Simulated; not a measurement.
**Geometry relaxation of InP (part 2 of 2)**

The same run, continued: InP (slab, 24 atoms in the cell); DFT PBE-D3(BJ), scalar-relativistic, plane waves, PAW, PAW set soft_1, no spin polarisation; cutoff 420 eV, 2×2×1 k-mesh, Fermi–Dirac smearing of 0.15 eV. The structure derives from an entry of the Crystallography Open Database. The input holds or restrains some coordinates. It belongs to a series of runs on one base structure; here: start relaxed.

Geometry of the input (Å; fractional positions):
```
8.3156  0.0000  0.0000
4.1578  7.2015  0.0000
0.0000  0.0000  18.6383
In 0.0000  0.0000  0.0537
P  0.1667  0.1667  0.0992
In -0.0000  0.5000  0.0537
P  0.1667  0.6667  0.0992
In 0.5000  0.0000  0.0537
P  0.6667  0.1667  0.0992
In 0.5000  0.5000  0.0537
P  0.6667  0.6667  0.0992
In 0.6667  0.6667  0.2358
P  0.8333  0.8333  0.2813
In 0.6667  0.1667  0.2358
P  0.8333  0.3333  0.2813
In 0.1667  0.6667  0.2358
P  0.3333  0.8333  0.2813
In 0.1667  0.1667  0.2358
P  0.3333  0.3333  0.2813
In 0.3333  0.3333  0.4179
P  0.5000  0.5000  0.4635
In 0.3333  0.8333  0.4179
P  0.5000  1.0000  0.4635
In 0.8333  0.3333  0.4179
P  -0.0000  0.5000  0.4635
In 0.8333  0.8333  0.4179
P  -0.0000  1.0000  0.4635
```

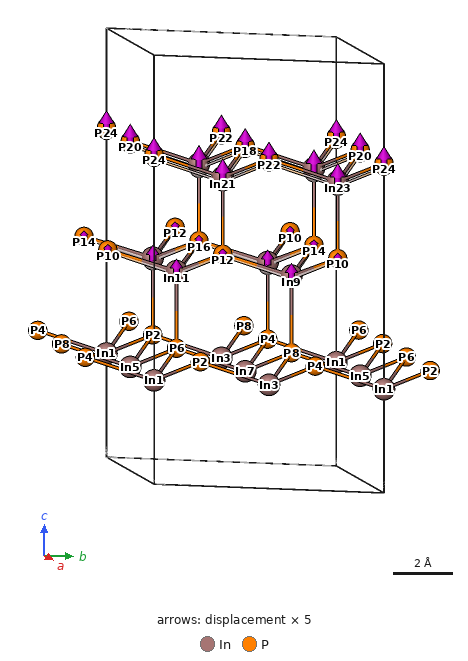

*Start (faint) and end (solid) with the displacements as pink arrows, magnified 5 times (ball-and-stick view of the cell of the calculation, with the vacuum cut short, with bonded neighbours outside it, seen slightly off an axis).*

After 2 geometry steps the energy has fallen by 8.7 meV per atom. The largest force component left free by the constraints goes from 0.59 to 0.019 eV/Å. The largest moves, 0.16 Å, are those of In17, In19, In21 and In23. Largest moves by element: In 0.16 Å, P 0.15 Å. The cell doesn't change. Among the contacts that change: P10–In23 2.546 → 2.658 Å, In11–P12 2.546 → 2.527 Å, In17–P18 2.546 → 2.542 Å. (Atoms are counted from 1 in the order of the input.)

```
SCF converged after 7 iterations
Free energy (F): -76246.762696 eV
Harris-Foulkes:  -76246.762696 eV  (|F-HF|=4.87e-8)
Internal energy: -76245.842827 eV  (E = F + TS)
E sigma→0 (E₀):  -76246.302762 eV
Entropy (-TS):   -0.919869 eV (-38.328 meV/atom)
Fermi energy:    1.876504 eV
--- Per-component energies (eV) ---
  E_band       = -1775.518998
  E_kinetic    = 3429.424701
  E_local      = -62757.478218  (includes V_loc(G=0)·N_el)
  E_nonlocal   = 4315.806559
  E_hartree    = 29222.296081
  E_xc         = -2576.232315
  E_vxc        = -1786.013186  (∫ρ·V_xc dr)
  E_paw        = -57212.495562  (= ΣΔE_a)
  E_vpaw       = -3421.806946  (= ΣTr[D̂ρ^β])
  E_aug_tail   = 0.001746  (compensation charges beyond the density's cutoff)
  E_ewald      = 9338.559759
  E_disp       = -5.725578  (pairwise vdW)
  E_smearing   = -0.919869  (= −TS)
  E_closure    = -0.000000  (closes the sum)
  Σ components = -76246.762696   (vs F -76246.762696, Δ=0.00e0)
--- Forces (eV/Å), atoms counted from 1 ---
  atom   1  In    -0.00000000     0.00000000     0.22653946
  atom   2  P     -0.00000000    -0.00000000    -0.21955517
  atom   3  In    -0.00000000     0.00000000     0.22653946
  atom   4  P      0.00000000    -0.00000000    -0.21955517
  atom   5  In    -0.00000000     0.00000000     0.22653946
  atom   6  P      0.00000000    -0.00000000    -0.21955517
  atom   7  In    -0.00000000     0.00000000     0.22653946
  atom   8  P      0.00000000    -0.00000000    -0.21955517
  atom   9  In     0.00000000     0.00000000    -0.01203263
  atom  10  P     -0.00000000    -0.00000000    -0.00653153
  atom  11  In     0.00000000     0.00000000    -0.01203263
  atom  12  P     -0.00000000    -0.00000000    -0.00653153
  atom  13  In    -0.00000000     0.00000000    -0.01203263
  atom  14  P     -0.00000000    -0.00000000    -0.00653153
  atom  15  In    -0.00000000     0.00000000    -0.01203263
  atom  16  P     -0.00000000    -0.00000000    -0.00653153
  atom  17  In     0.00000000     0.00000000     0.01905993
  atom  18  P     -0.00000000    -0.00000000    -0.00746793
  atom  19  In     0.00000000     0.00000000     0.01905993
  atom  20  P     -0.00000000    -0.00000000    -0.00746793
  atom  21  In     0.00000000     0.00000000     0.01905993
  atom  22  P      0.00000000    -0.00000000    -0.00746793
  atom  23  In     0.00000000     0.00000000     0.01905993
  atom  24  P     -0.00000000    -0.00000000    -0.00746793
  max |Σ_I F_I| component: 4.85e-5 eV/Å
--- Relaxed structure (3 steps of the walk, 3 accepted, 0 SCFs on fresh bases) ---
  F+E_penalty+E_count = -76246.76269632 eV   max|allowed force component| = 1.906e-2 eV/Å
  atoms:
    - { symbol: In, position: [0.0, 0.0, 0.05365280000000001] }
    - { symbol: P, position: [0.1666666666666667, 0.16666666666666669, 0.0991883] }
    - { symbol: In, position: [5.551115123125783e-17, 0.5, 0.05365280000000001] }
    - { symbol: P, position: [0.1666666666666668, 0.6666666666666666, 0.0991883] }
    - { symbol: In, position: [0.5000000000000001, 0.0, 0.05365280000000001] }
    - { symbol: P, position: [0.6666666666666666, 0.16666666666666669, 0.0991883] }
    - { symbol: In, position: [0.5000000000000001, 0.5, 0.05365280000000001] }
    - { symbol: P, position: [0.666666666666667, 0.6666666666666666, 0.0991883] }
    - { symbol: In, position: [0.666666666666667, 0.6666666666666666, 0.24172243681539055] }
    - { symbol: P, position: [0.8333333333333336, 0.8333333333333333, 0.2841024823488567] }
    - { symbol: In, position: [0.6666666666666666, 0.16666666666666669, 0.24172243681539055] }
    - { symbol: P, position: [0.8333333333333336, 0.3333333333333333, 0.2841024823488567] }
    - { symbol: In, position: [0.1666666666666668, 0.6666666666666666, 0.24172243681539055] }
    - { symbol: P, position: [0.3333333333333335, 0.8333333333333333, 0.2841024823488567] }
    - { symbol: In, position: [0.1666666666666667, 0.16666666666666669, 0.24172243681539055] }
    - { symbol: P, position: [0.3333333333333335, 0.3333333333333333, 0.2841024823488567] }
    - { symbol: In, position: [0.3333333333333335, 0.3333333333333333, 0.4267001978323571] }
    - { symbol: P, position: [0.5000000000000001, 0.5, 0.47155549836788235] }
    - { symbol: In, position: [0.3333333333333335, 0.8333333333333333, 0.4267001978323571] }
    - { symbol: P, position: [0.5000000000000002, 1.0, 0.47155549836788235] }
    - { symbol: In, position: [0.8333333333333336, 0.3333333333333333, 0.4267001978323571] }
    - { symbol: P, position: [5.551115123125783e-17, 0.5, 0.47155549836788235] }
    - { symbol: In, position: [0.8333333333333336, 0.8333333333333333, 0.4267001978323571] }
    - { symbol: P, position: [1.1102230246251565e-16, 1.0, 0.47155549836788235] }
```

### Trajectory as extended XYZ (Å, eV, eV/Å), 3 frames, from step=1 to step=3
```
24
Lattice="8.3156 0.0000 0.0000 4.1578 7.2015 0.0000 0.0000 0.0000 18.6383" Properties=species:S:1:pos:R:3:forces:R:3 step=1 energy=-76246.55492
In    0.0000    0.0000    1.0000    0.0000   0.0000   0.1091
P     2.0789    1.2003    1.8487    0.0000   0.0000  -0.5808
In    2.0789    3.6008    1.0000    0.0000   0.0000   0.1091
P     4.1578    4.8010    1.8487    0.0000   0.0000  -0.5808
In    4.1578    0.0000    1.0000    0.0000   0.0000   0.1091
P     6.2367    1.2003    1.8487    0.0000   0.0000  -0.5808
In    6.2367    3.6008    1.0000    0.0000   0.0000   0.1091
P     8.3156    4.8010    1.8487    0.0000   0.0000  -0.5808
In    8.3156    4.8010    4.3948    0.0000   0.0000   0.5575
P    10.3945    6.0012    5.2435    0.0000   0.0000  -0.5875
In    6.2367    1.2003    4.3948    0.0000   0.0000   0.5575
P     8.3156    2.4005    5.2435    0.0000   0.0000  -0.5875
In    4.1578    4.8010    4.3948    0.0000   0.0000   0.5575
P     6.2367    6.0012    5.2435    0.0000   0.0000  -0.5875
In    2.0789    1.2003    4.3948    0.0000   0.0000   0.5575
P     4.1578    2.4005    5.2435    0.0000   0.0000  -0.5875
In    4.1578    2.4005    7.7896    0.0000   0.0000   0.4674
P     6.2367    3.6008    8.6383    0.0000   0.0000   0.0341
In    6.2367    6.0012    7.7896    0.0000   0.0000   0.4674
P     8.3156    7.2015    8.6383    0.0000   0.0000   0.0341
In    8.3156    2.4005    7.7896    0.0000   0.0000   0.4674
P     2.0789    3.6008    8.6383    0.0000   0.0000   0.0341
In   10.3945    6.0012    7.7896    0.0000   0.0000   0.4674
P     4.1578    7.2015    8.6383    0.0000   0.0000   0.0341
24
Lattice="8.3156 0.0000 0.0000 4.1578 7.2015 0.0000 0.0000 0.0000 18.6383" Properties=species:S:1:pos:R:3:forces:R:3 step=2 energy=-76246.75612
In    0.0000    0.0000    1.0000    0.0000   0.0000   0.2063
P     2.0789    1.2003    1.8487    0.0000   0.0000  -0.2682
In    2.0789    3.6008    1.0000    0.0000   0.0000   0.2063
P     4.1578    4.8010    1.8487    0.0000   0.0000  -0.2682
In    4.1578    0.0000    1.0000    0.0000   0.0000   0.2063
P     6.2367    1.2003    1.8487    0.0000   0.0000  -0.2682
In    6.2367    3.6008    1.0000    0.0000   0.0000   0.2063
P     8.3156    4.8010    1.8487    0.0000   0.0000  -0.2682
In    8.3156    4.8010    4.4848    0.0000   0.0000   0.0986
P    10.3945    6.0012    5.2906    0.0000   0.0000  -0.0731
In    6.2367    1.2003    4.4848    0.0000   0.0000   0.0986
P     8.3156    2.4005    5.2906    0.0000   0.0000  -0.0731
In    4.1578    4.8010    4.4848    0.0000   0.0000   0.0986
P     6.2367    6.0012    5.2906    0.0000   0.0000  -0.0731
In    2.0789    1.2003    4.4848    0.0000   0.0000   0.0986
P     4.1578    2.4005    5.2906    0.0000   0.0000  -0.0731
In    4.1578    2.4005    7.9359    0.0000   0.0000   0.0855
P     6.2367    3.6008    8.7913    0.0000   0.0000  -0.0488
In    6.2367    6.0012    7.9359    0.0000   0.0000   0.0855
P     8.3156    7.2015    8.7913    0.0000   0.0000  -0.0488
In    8.3156    2.4005    7.9359    0.0000   0.0000   0.0855
P     2.0789    3.6008    8.7913    0.0000   0.0000  -0.0488
In   10.3945    6.0012    7.9359    0.0000   0.0000   0.0855
P     4.1578    7.2015    8.7913    0.0000   0.0000  -0.0488
24
Lattice="8.3156 0.0000 0.0000 4.1578 7.2015 0.0000 0.0000 0.0000 18.6383" Properties=species:S:1:pos:R:3:forces:R:3 step=3 energy=-76246.76270
In    0.0000    0.0000    1.0000    0.0000   0.0000   0.2265
P     2.0789    1.2003    1.8487    0.0000   0.0000  -0.2196
In    2.0789    3.6008    1.0000    0.0000   0.0000   0.2265
P     4.1578    4.8010    1.8487    0.0000   0.0000  -0.2196
In    4.1578    0.0000    1.0000    0.0000   0.0000   0.2265
P     6.2367    1.2003    1.8487    0.0000   0.0000  -0.2196
In    6.2367    3.6008    1.0000    0.0000   0.0000   0.2265
P     8.3156    4.8010    1.8487    0.0000   0.0000  -0.2196
In    8.3156    4.8010    4.5053    0.0000   0.0000  -0.0120
P    10.3945    6.0012    5.2952    0.0000   0.0000  -0.0065
In    6.2367    1.2003    4.5053    0.0000   0.0000  -0.0120
P     8.3156    2.4005    5.2952    0.0000   0.0000  -0.0065
In    4.1578    4.8010    4.5053    0.0000   0.0000  -0.0120
P     6.2367    6.0012    5.2952    0.0000   0.0000  -0.0065
In    2.0789    1.2003    4.5053    0.0000   0.0000  -0.0120
P     4.1578    2.4005    5.2952    0.0000   0.0000  -0.0065
In    4.1578    2.4005    7.9530    0.0000   0.0000   0.0191
P     6.2367    3.6008    8.7890    0.0000   0.0000  -0.0075
In    6.2367    6.0012    7.9530    0.0000   0.0000   0.0191
P     8.3156    7.2015    8.7890    0.0000   0.0000  -0.0075
In    8.3156    2.4005    7.9530    0.0000   0.0000   0.0191
P     2.0789    3.6008    8.7890    0.0000   0.0000  -0.0075
In   10.3945    6.0012    7.9530    0.0000   0.0000   0.0191
P     4.1578    7.2015    8.7890    0.0000   0.0000  -0.0075
```

Time and hardware: a run of the PBE-D3(BJ) relaxation behind this (24 atoms in its input) took 26 s (wall time) on 4 threads of Intel Xeon Platinum 8375C (Ice Lake), with a peak memory of 1.8 GiB. The command was `dft run input.yaml --threads 4 --pin off --max-ram 10240MiB --backend cpu --events-out ev --progress --plain --runs-dir out`. The host was shared, and the program was a development build.
